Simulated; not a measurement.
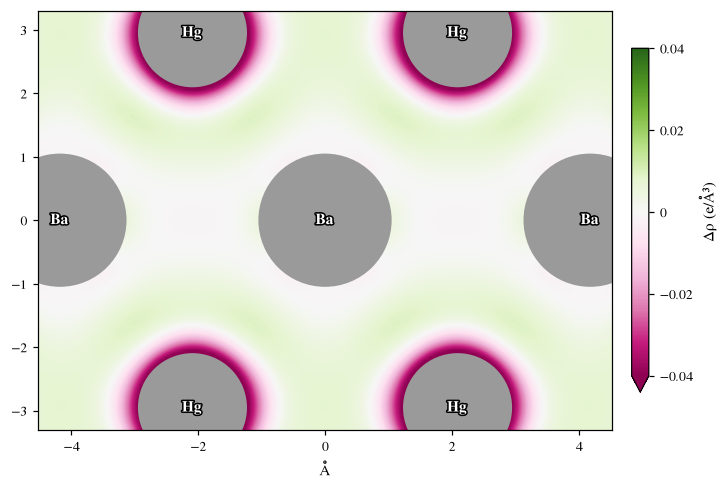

The picture shows: BaHg. Density of the crystal less the densities of its Ba sublattice and of the rest (Hg), each computed alone with the atoms in place (the rest without spin, the Ba sublattice without): a map on the (011) plane of the conventional cell, with grey discs over the atomic cores. Cores are masked to 1.0 Å (Ba) and 0.9 Å (Hg).

Space group Pm-3m. The cell comes from a database of computed structures, not from a measurement.

Level of theory: DFT PBE, scalar-relativistic, plane waves, PAW.

Core electrons are frozen (PAW), so the fields are smoothed inside the atomic spheres.

The calculation's input:

```
crystal:
  lattice:
    - [4.17876004, 0.0, 0.0]
    - [0.0, 4.17876004, 0.0]
    - [0.0, 0.0, 4.17876004]
  atoms:
    - { symbol: Ba, position: [0.0, 0.0, 0.0] }
    - { symbol: Hg, position: [0.5, 0.5, 0.5] }
basis:
  ecutwfc: 420
  fft_grid_basis: typed
kpoints:
  mp_grid: { grid: [8, 8, 8] }
hamiltonian:
  xc: pbe
  pseudopotentials: { kind: paw }
scf:
  occupations: { method: gaussian, width: 0.05 }
output:
  forces: true
  stress: true
  eigenvalues: true
  bader: true
  write_density: true
  volumetric_format: npy
  elf: true
```

Run with:

```sh
dft run input.yaml --threads 1 --pin off --max-ram 2560MiB --backend cpu --events-out ev --progress --plain --runs-dir out
```

The picture shows the conventional cell (a = 4.18 Å, b = 4.18 Å, c = 4.18 Å, α = 90.00°, β = 90.00°, γ = 90.00°).

> What does the difference density show?

Over the whole cell, outside the masked cores, the largest gain, 0.009 e/Å³, lies 1.6 Å from a mercury nucleus and 2.0 Å from a barium one, and the largest loss lies at the edge of the masked core of Hg.
About 0.2 e is rearranged for each Ba atom.
By Bader's partition Ba carries +1.07 e, so it gives electrons to the rest. Among metals such charges hang on how the charge between the atoms is shared out.

> How much energy binds the Ba sublattice to the rest, with both frozen?

E(crystal) − E(Ba sublattice) − E(rest) is −1.5 eV for each Ba atom (negative: bound). The references are the frozen sublattices, not the elements, so this isn't a formation energy. A moment in a sublattice run without spin would make it less negative.

Run times: 18 s (whole crystal), 5.7 s (the rest) and 6 s (sublattice Ba), on 1 thread of Arm Neoverse N1, on a shared host.
